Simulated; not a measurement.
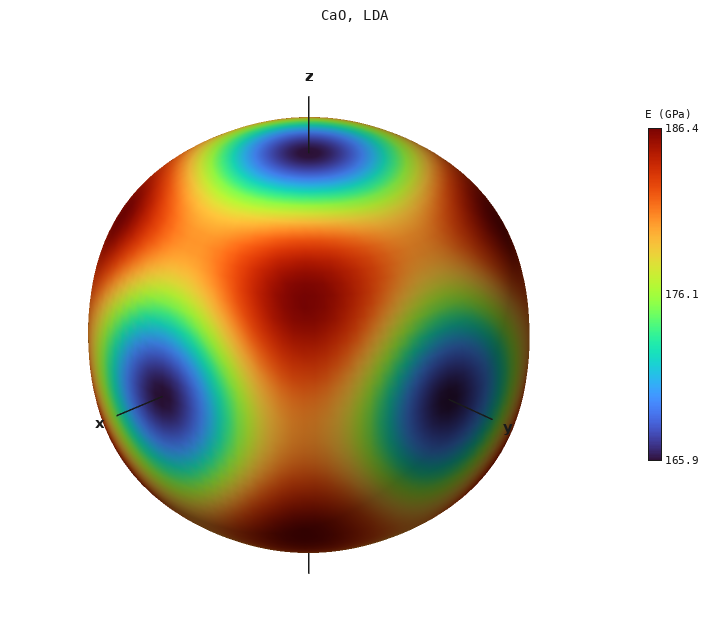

**Figure.** Young's modulus as a surface whose radius and colour give its value in each direction for CaO, space group Fm-3m (No. 225).

Over all directions E runs from 166 to 186 GPa, a ratio of 1.12. E is 166 GPa along x, y and z alike, and 186 GPa along the body diagonal x + y + z. The Hill averages are K = 97 GPa and G = 74 GPa; K/G = 1.30.

Calculation: all-electron LAPW DFT, no spin polarisation; elastic constants in Voigt order on the axes of the given cell. Level: LDA.

- k mesh: 7×7×7
- occupations: Fermi–Dirac
- smearing width: 0.05 eV
- potentials: all electron LAPW, scalar relativistic
- wave cutoff: 261.3 eV
- density cutoff: 1045 eV
- program settings: basis error eV/atom 0.001

The given structure:
```yaml
crystal:
  lattice:
    - [0.00000, 2.40356, 2.40356]
    - [2.40356, 0.00000, 2.40356]
    - [2.40356, 2.40356, 0.00000]
  atoms:
    - { symbol: Ca, position: [0.00000, 0.00000, 0.00000] }
    - { symbol: O, position: [0.50000, 0.50000, 0.50000] }
```

Limits of the calculation: cell stressed by over 3 GPa.

Timing: the LDA elastic-constant run behind this (2 atoms in its input) took 19 s of wall time on one thread of Arm Neoverse V2, with a peak memory of 0.3 GiB. The host was shared, so the time is rough. The program was a development build.
